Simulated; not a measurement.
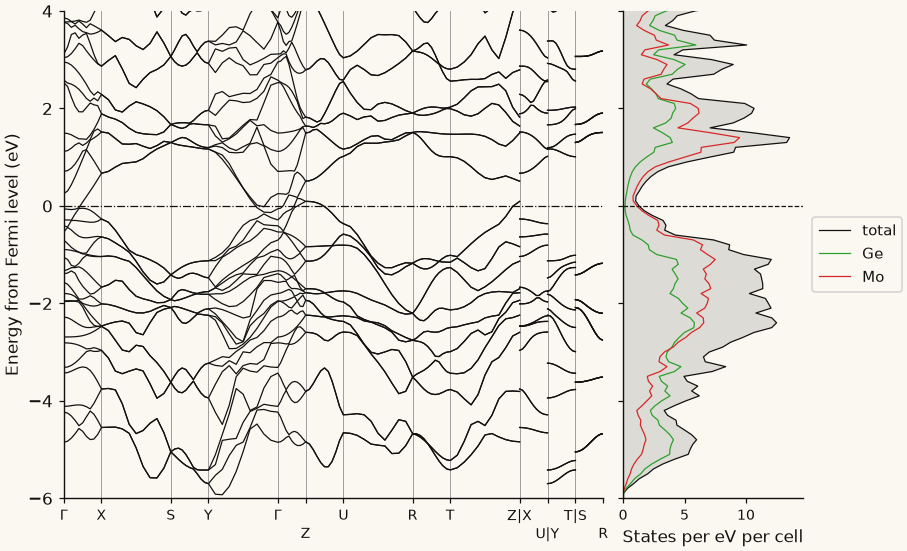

Band structure and density of states of Ge₂Mo, space group Pnma (No. 62), 12 atoms in the cell. Method: DFT PBE, scalar-relativistic, plane waves, PAW, no spin polarisation, 6×12×6 k mesh, Gaussian smearing of 0.1 eV. Energies are counted from the Fermi level. The partial curves are projected on Löwdin-orthogonalised atomic shells.

A metal: bands cross the Fermi level along this path. The last band that the electron count would fill rises to 0.15 eV above the Fermi level between Γ and Z, leaving holes there, and the next band dips to 0.14 eV below it between Y and Γ, holding electrons: an overlap of 0.29 eV. Bands cross the Fermi level on Γ–X, Y–Γ, Γ–Z, Z–U and T–Z, and not on X–S, S–Y, U–R, R–T, X–U, Y–T and S–R. At Y the nearest levels lie 1.13 eV below and 1.17 eV above the Fermi level.

Run time: the PBE single point behind this (12 atoms in its input) took 9.5 min (wall time) on one thread of AMD EPYC 7R43 (Zen 3), with a peak memory of 2.1 GiB. The host was shared, and the program was a development build.
